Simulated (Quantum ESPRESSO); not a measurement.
# A series of single points on AlN

System: AlN (Fm-3m, 2 atoms in the cell).
Method: Kohn-Sham DFT of a periodic cell, PBE, SSSP 1.3 efficiency PBE, no spin polarisation (Quantum ESPRESSO 7.5).

The 7 runs differ only in the geometry, by an even scaling of the cell at fixed fractional positions. The structure derives from a Materials Project entry.

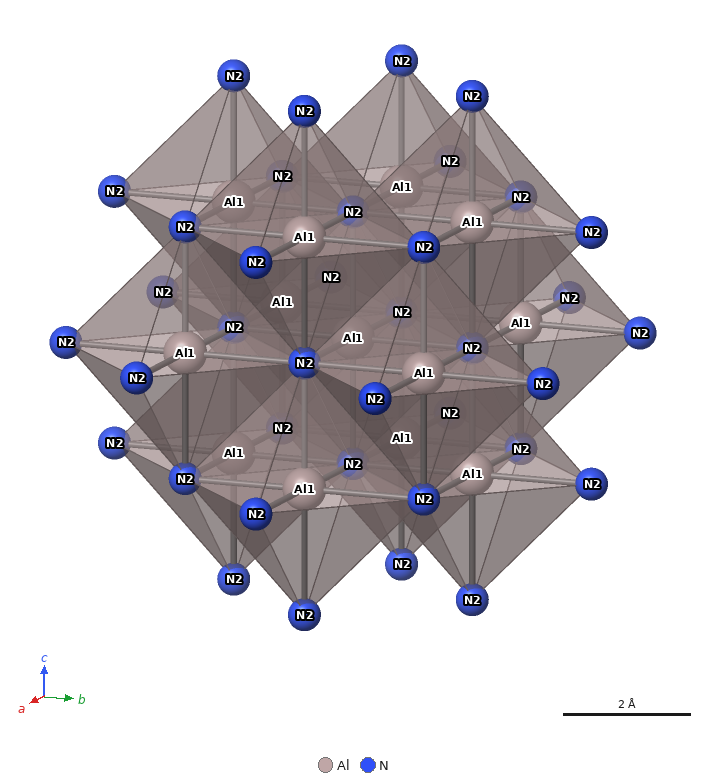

Figure 1. The structure of run 4 (polyhedral view of the cell 4 times as large as that of the calculation, set on its symmetry axes, seen slightly off an axis; polyhedra are completed across the faces of the cell; atoms are numbered from 1 in the order of the input).

## Input file of run 4
```
&CONTROL
  calculation = 'scf'
  prefix = 'pwscf'
  outdir = './tmp'
  pseudo_dir = './pseudo'
  tprnfor = .true.
  tstress = .true.
  disk_io = 'low'
/
&SYSTEM
  ibrav = 0
  nat = 2
  ntyp = 2
  ecutwfc = 60
  ecutrho = 480
  nbnd = 9
  occupations = 'smearing'
  smearing = 'fd'
  degauss = 0.00367493
/
&ELECTRONS
  conv_thr = 4d-10
  electron_maxstep = 120
  mixing_beta = 0.5
/
ATOMIC_SPECIES
Al    26.9815 Al.pbe-n-kjpaw_psl.1.0.0.UPF
N     14.0070 N.pbe-n-radius_5.UPF
CELL_PARAMETERS angstrom
   0.0000000000    2.0345180000    2.0345180000
   2.0345180000    0.0000000000    2.0345180000
   2.0345180000    2.0345180000    0.0000000000
ATOMIC_POSITIONS crystal
Al     0.5000000000    0.5000000000    0.5000000000
N      0.0000000000    0.0000000000    0.0000000000
K_POINTS automatic
11 11 11 0 0 0
```

## File pp_density.in of run 4
```
&INPUTPP
  prefix = 'pwscf'
  outdir = './tmp'
  filplot = 'density.dat'
  plot_num = 0
/
&PLOT
  nfile = 1
  filepp(1) = 'density.dat'
  iflag = 3
  output_format = 6
  fileout = 'density.cube'
/
```

## File pp_potential.in of run 4
```
&INPUTPP
  prefix = 'pwscf'
  outdir = './tmp'
  filplot = 'potential.dat'
  plot_num = 11
/
&PLOT
  nfile = 1
  filepp(1) = 'potential.dat'
  iflag = 3
  output_format = 6
  fileout = 'potential.cube'
/
```

Command:
```bash
OMP_NUM_THREADS=1 pw.x -in pw.in > pw.out
OMP_NUM_THREADS=1 pp.x -in pp_density.in > pp_density.out
OMP_NUM_THREADS=1 pp.x -in pp_potential.in > pp_potential.out
```

Lattice vectors (Å) and fractional positions of run 4:
```
   0.000000    2.034518    2.034518
   2.034518    0.000000    2.034518
   2.034518    2.034518    0.000000
Al  0.500000  0.500000  0.500000
N   0.000000  0.000000  0.000000
```

Run 5 has the same physical settings and fractional positions; its lattice vectors (Å) are:
```
   0.000000    2.047992    2.047992
   2.047992    0.000000    2.047992
   2.047992    2.047992    0.000000
```

## Results, with one run withheld

```tsv
run	volume per atom (Å³)	free energy per atom, from the lowest run given (meV)	pressure (GPa)	gap on the mesh (eV)
1	7.916	28.05	17.97	5.16
2	8.085	12.34	11.41	4.95
3	8.253	3.21	5.49	4.75
4	8.421	0.00	0.14	4.56
5	8.590	?	?	?
6	8.758	9.16	−9.09	4.19
7	8.927	20.56	−13.05	4.02
```

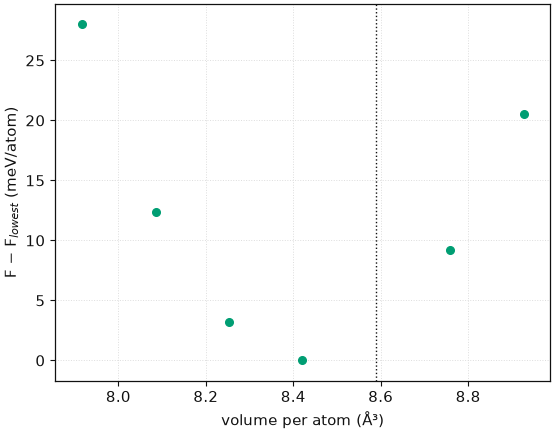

Figure 2. Free energy per atom of the runs given; the dotted line marks run 5.

What should run 5 give?

A cubic polynomial in V^(−2/3) (the Birch–Murnaghan form), fitted to the 6 runs given, misses them by at most 0.02 meV per atom. With x = V^(−2/3) − 0.24237 Å⁻², it reads F = 0.27465 + 538.43 x + 2.573e+05 x² + 12842 x³ (meV per atom). At run 5 it gives 2.17 meV per atom, and the run itself gives 2.16. The slope of the fit gives a pressure −dF/dV of −4.43 GPa there, and the run prints −4.71 GPa. The two needn't agree exactly: the fit is approximate, and the printed stress is taken on a finite basis. The fit has its minimum at 8.435 Å³ per atom, where V d²F/dV² gives 253 GPa: the bulk modulus at this level, since symmetry fixes the shape and the positions. The gap on the mesh goes, without turning, from 5.16 eV in run 1 to 4.02 eV in run 7; run 5 has 4.37 eV. These are gaps of this functional on this mesh, which can miss the band edges; they aren't the measured gap.

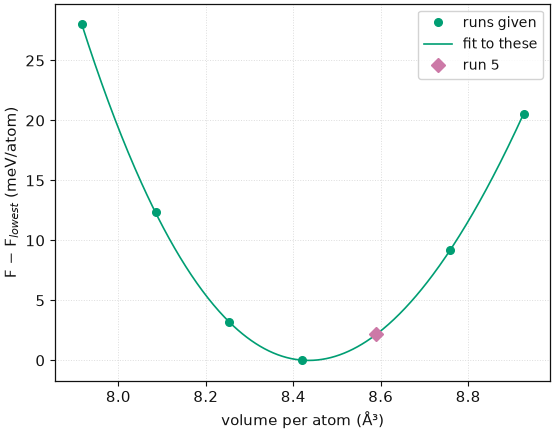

Figure 3. The fit and the withheld run.

## Some lines of the output (run 5)
```
[...]
     total energy              =     -59.74863453 Ry
     total energy              =     -59.86548844 Ry
     total energy              =     -59.87210291 Ry
     total energy              =     -59.87234647 Ry
     total energy              =     -59.87262936 Ry
     total energy              =     -59.87264146 Ry
     total energy              =     -59.87264176 Ry
     total energy              =     -59.87264190 Ry
     total energy              =     -59.87264191 Ry
     the Fermi energy is    13.4446 ev
!    total energy              =     -59.87264192 Ry
     The total energy is F=E-TS. E is the sum of the following terms:
     Computing stress (Cartesian axis) and pressure
          total   stress  (Ry/bohr**3)                   (kbar)     P=      -47.11
```

Timing: 7 timed runs behind this (PBE single point; inputs of 2 atoms) took 14 to 17 s of wall time each (median 14 s), on one thread of Arm Neoverse V1. The hosts were shared, so the times are rough.
